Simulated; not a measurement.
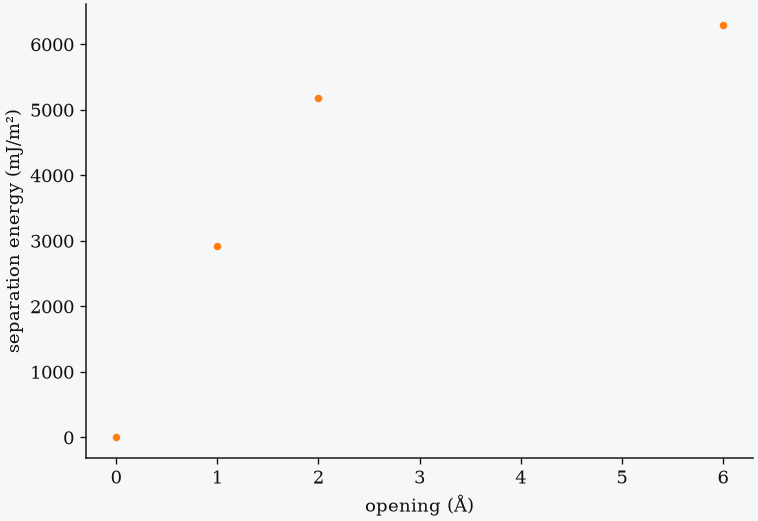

Plotted: separation energy against opening for AlRu, space group Pm-3m (No. 221).

Structure:
```yaml
crystal:
  lattice:
    - [0.00000, -2.97641, 0.00000]
    - [0.00000, 0.00000, -2.97641]
    - [8.92922, 0.00000, 0.00000]
  atoms:
    - { symbol: Al, position: [0.00000, 0.00000, 0.24998] }
    - { symbol: Al, position: [0.00000, 0.00000, 0.58332] }
    - { symbol: Al, position: [0.00000, 0.00000, 0.91665] }
    - { symbol: Ru, position: [0.50000, 0.50000, 0.08332] }
    - { symbol: Ru, position: [0.50000, 0.50000, 0.41665] }
    - { symbol: Ru, position: [0.50000, 0.50000, 0.74998] }
```

Computed with an electronic-structure code: rigid opening of a crystal across a plane by lengthening cell vector c along the normal, one cut a cell, unrelaxed, by plane-wave density functional theory with PAW datasets, free energies less that of the undisturbed cell; scalar-relativistic. Level: PBEsol, no spin polarisation.

| setting | value |
| --- | --- |
| wave cutoff | 420 eV |
| k mesh | 20×20×7 |
| occupations | Gaussian |
| smearing width | 0.15 eV |
| k shift | (0, 0, 0) (mesh steps) |
| start | relaxed |
| height of the cut | 0 (fraction of cell vector c) |

The points at opening 0.5 Å and 3.0 Å are left out of the plot. What values does the calculation give there?

```json
{"opening (Å)": "0.5", "separation energy (mJ/m²)": "1122.3"}
{"opening (Å)": "3.0", "separation energy (mJ/m²)": "5982.5"}
```

Timing: 6 of the runs behind this (PBEsol single point; inputs of 6 atoms) needed 14 to 55 s of wall time each (median 29 s), on 2 threads of Intel Xeon Platinum 8259CL (Skylake/Cascade Lake). Launch command: `dft run input.yaml --threads 2 --pin off --max-ram 5120MiB --backend cpu --events-out ev --progress --plain --runs-dir out`. The hosts were shared, so the times are rough. The program was a development build.
